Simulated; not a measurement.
# A series of single points on HfO2

System: HfO2 (12 atoms in the cell).
Method: Kohn-Sham DFT of a periodic cell, rPW86-PBE with rVV10, built-in PAW, no spin polarisation.

The 5 runs differ only in the geometry, by an even scaling of the cell at fixed fractional positions. The structure derives from an entry of the Crystallography Open Database.

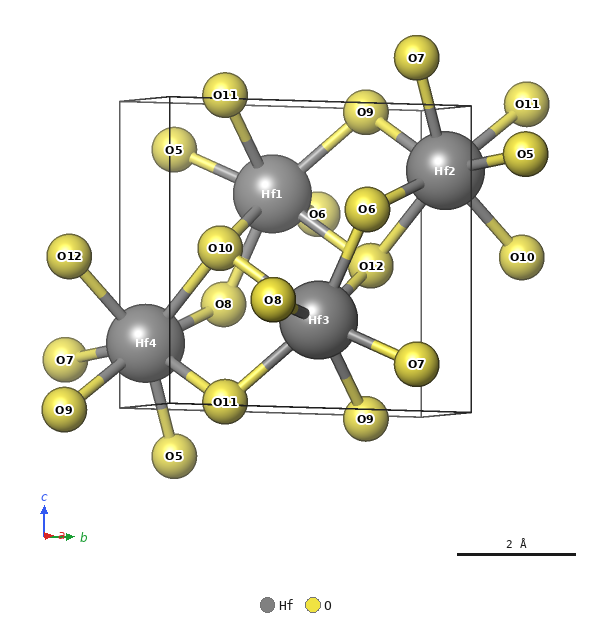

Figure 1. The structure of run 3 (ball-and-stick view of the cell of the calculation, seen at an oblique angle; bonded neighbours outside the cell are drawn too; atoms are numbered from 1 in the order of the input).

## Input of run 3
```yaml
crystal:
  lattice:
    - [5.1518950275, 0.0, 0.0]
    - [0.0, 5.220043385, 0.0]
    - [-0.8643497359, 0.0, 5.2483970684]
  atoms:
    - { symbol: Hf, position: [0.2755, 0.4603, 0.708] }
    - { symbol: Hf, position: [0.7245, 0.9603, 0.792] }
    - { symbol: Hf, position: [0.7245, 0.5397, 0.292] }
    - { symbol: Hf, position: [0.2755, 0.0397, 0.208] }
    - { symbol: O, position: [0.0742, 0.1684, 0.8467] }
    - { symbol: O, position: [0.9258, 0.6684, 0.6533] }
    - { symbol: O, position: [0.9258, 0.8316, 0.1533] }
    - { symbol: O, position: [0.0742, 0.3316, 0.3467] }
    - { symbol: O, position: [0.4487, 0.7419, 0.9801] }
    - { symbol: O, position: [0.5513, 0.2419, 0.5199] }
    - { symbol: O, position: [0.5513, 0.2581, 0.0199] }
    - { symbol: O, position: [0.4487, 0.7581, 0.4801] }
hamiltonian:
  xc: { exchange: rpw86, correlation: pbe }
  pseudopotentials: { kind: paw }
  dispersion: rvv10
kpoints:
  mp_grid: { grid: [5, 5, 5] }
scf:
  occupations: { method: fermi_dirac, width: 0.05 }
output:
  forces: true
  stress: true
  eigenvalues: true
```

Command:
```bash
dft run input.yaml --threads 2 --pin off --max-ram 5120MiB --backend cpu --events-out ev --progress --plain --runs-dir out
```

Run 4 differs from it as follows:
```diff
-    - [5.1518950275, 0.0, 0.0]
-    - [0.0, 5.220043385, 0.0]
-    - [-0.8643497359, 0.0, 5.2483970684]
+    - [5.1853498288, 0.0, 0.0]
+    - [0.0, 5.2539407204, 0.0]
+    - [-0.8699625537, 0.0, 5.2824785238]
```

## Results, with one run withheld

```tsv
run	volume per atom (Å³)	free energy per atom, from the lowest run given (meV)	pressure (GPa)	gap on the mesh (eV)
1	10.840	87.23	27.99	4.39
2	11.070	52.07	21.03	4.32
3	11.762	0.00	3.93	4.10
4	11.993	?	?	?
5	12.223	1.85	−4.91	3.96
```

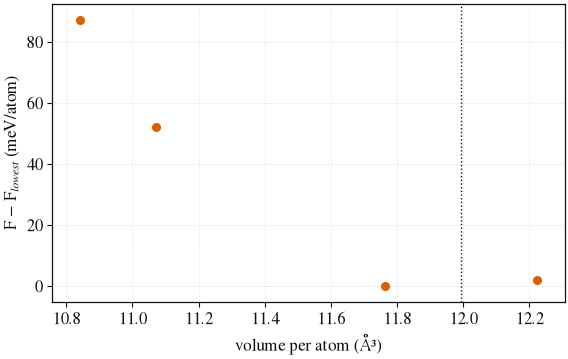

Figure 2. Free energy per atom of the runs given; the dotted line marks run 4.

Fit the runs given and predict run 4.

A quadratic polynomial in V^(−2/3) (the Birch–Murnaghan form), fitted to the 4 runs given, misses them by at most 0.05 meV per atom. With x = V^(−2/3) − 0.19683 Å⁻², it reads F = 14.293 + 5991.4 x + 5.3834e+05 x² (meV per atom). At run 4 it gives −2.29 meV per atom, and the run itself gives −2.27. The slope of the fit gives a pressure −dF/dV of −0.74 GPa there, and the run prints −0.71 GPa. The fit has its minimum at 11.955 Å³ per atom, where V d²F/dV² gives 235 GPa. Cell shape and fractional positions are held, so this is the stiffness under even scaling; the relaxed bulk modulus wasn't computed. The gap on the mesh goes, without turning, from 4.39 eV in run 1 to 3.96 eV in run 5; run 4 has 4.03 eV. These are gaps of this functional on this mesh, which can miss the band edges; they aren't the measured gap.

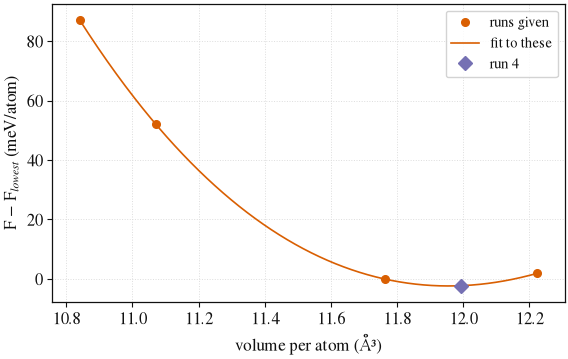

Figure 3. The fit and the withheld run.

## Output, shortened to warnings, some set-up lines, iterations and results (run 4)
```
Basis set: ecut = 420 eV, 2837 PW (Γ), exchange–correlation on 80×80×90 points (8 copies of the dense FFT grid, shifted against one another)
Symmetry: 4 space group operations
k-points: 39 of 125
Initial density: superposition of atomic densities (neutral atoms: chi_scale 0, normalization atom), corrected by the library's trained network
[...]
SCF iter   1: F=—  HF=-67745.447975 eV  |F-HF|=—  |Δ(HF+E_count)|=         —  Δρ=1.67e-2  dr2=2.88e-1  ethr=1.77e-3  ⟨swp⟩=5.0  Hψ=11110  notcnv=0  defer=114
SCF iter   2: F=—  HF=-67745.368973 eV  |F-HF|=—  |Δ(HF+E_count)|=   7.90e-2  Δρ=3.46e-3  dr2=1.41e-2  ethr=1.90e-4  ⟨swp⟩=2.0  Hψ=6583  notcnv=0  defer=385
SCF iter   3: F=—  HF=-67745.363731 eV  |F-HF|=—  |Δ(HF+E_count)|=   5.24e-3  Δρ=1.98e-3  dr2=4.79e-3  ethr=9.27e-6  ⟨swp⟩=2.0  Hψ=5439  notcnv=0  defer=229
SCF iter   4: F=—  HF=-67745.362368 eV  |F-HF|=—  |Δ(HF+E_count)|=   1.36e-3  Δρ=5.91e-4  dr2=5.60e-4  ethr=3.15e-6  ⟨swp⟩=2.0  Hψ=5970  notcnv=0  defer=229
SCF iter   5: F=—  HF=-67745.362157 eV  |F-HF|=—  |Δ(HF+E_count)|=   2.11e-4  Δρ=2.04e-4  dr2=1.00e-4  ethr=3.69e-7  ⟨swp⟩=2.0  Hψ=5180  notcnv=0  defer=229
SCF iter   6: F=—  HF=-67745.362111 eV  |F-HF|=—  |Δ(HF+E_count)|=   4.57e-5  Δρ=7.25e-5  dr2=7.10e-6  ethr=6.61e-8  ⟨swp⟩=2.0  Hψ=6167  notcnv=0  defer=229
SCF iter   7: F=—  HF=-67745.362106 eV  |F-HF|=—  |Δ(HF+E_count)|=   4.94e-6  Δρ=1.97e-5  dr2=4.58e-7  ethr=4.67e-9  ⟨swp⟩=2.0  Hψ=6064  notcnv=0  defer=229
SCF iter   8: F=—  HF=-67745.362106 eV  |F-HF|=—  |Δ(HF+E_count)|=   6.78e-8  Δρ=1.32e-5  dr2=2.23e-7  ethr=6.58e-11  ⟨swp⟩=9.8  Hψ=14717  notcnv=0
SCF iter   9: F=-67745.362106 eV  HF=-67745.362106 eV  |F-HF|=2.43e-8  |Δ(HF+E_count)|=   5.01e-8  Δρ=5.26e-6  dr2=2.76e-8  ethr=6.58e-11  ⟨swp⟩=2.6  Hψ=12512  notcnv=0
SCF 1 converged in 9 iterations: F = -67745.362106 eV  dr2 = 2.76e-8
SCF converged after 9 iterations
Free energy (F): -67745.362106 eV
Harris-Foulkes:  -67745.362106 eV  (|F-HF|=2.43e-8)
Internal energy: -67745.362106 eV  (E = F + TS)
E sigma→0 (E₀):  -67745.362106 eV
Fermi energy:    15.480710 eV
--- Per-component energies (eV) ---
  E_band       = -88.507528
  E_kinetic    = 3074.143194
  E_local      = -24960.259334  (includes V_loc(G=0)·N_el)
  E_nonlocal   = -4625.886891
  E_hartree    = 11392.698716
  E_xc         = -1770.502299
  E_vxc        = -1809.144388  (∫ρ·V_xc dr)
  E_paw        = -29289.386555  (= ΣΔE_a)
  E_vpaw       = 5447.216181  (= ΣTr[D̂ρ^β])
  E_aug_tail   = 0.015942  (compensation charges beyond the density's cutoff)
  E_ewald      = -21561.623738
  E_core_change = -4.561142  (= ΣΔE_core)
  E_smearing   = -0.000000  (= −TS)
  E_closure    = 0.000000  (closes the sum)
  Σ components = -67745.362106   (vs F -67745.362106, Δ=0.00e0)
--- Forces (eV/Å), atoms counted from 1 ---
  atom   1  Hf     0.04445270     0.02435431     0.04626465
  atom   2  Hf    -0.04445270     0.02435431    -0.04626465
  atom   3  Hf    -0.04445270    -0.02435431    -0.04626465
  atom   4  Hf     0.04445270    -0.02435431     0.04626465
  atom   5  O     -0.37795922    -0.14548194    -0.12226093
  atom   6  O      0.37795922    -0.14548194     0.12226093
  atom   7  O      0.37795922     0.14548194     0.12226093
  atom   8  O     -0.37795922     0.14548194    -0.12226093
  atom   9  O     -0.12257768     0.02214449    -0.09646610
  atom  10  O      0.12257768     0.02214449     0.09646610
  atom  11  O      0.12257768    -0.02214449     0.09646610
  atom  12  O     -0.12257768    -0.02214449    -0.09646610
  max |Σ_I F_I| component: 5.55e-17 eV/Å
--- Stress (GPa, compression-positive) ---
       -0.714438       0.000000       0.374321
        0.000000      -1.706195       0.000000
        0.374321       0.000000       0.283281
  P = ⅓ Tr σ = -0.7125 GPa (-7.125 kbar)
```

Notes: Points of doubt noted for this run: forces on files of another functional. Spin–orbit coupling is left out, which matters for Hf.

Timing: 5 timed runs behind this (inputs of 12 atoms) took 20 to 22 s of wall time each (median 21 s), on 2 threads of Arm Neoverse V2. The hosts were shared with other jobs. The program was a development build.
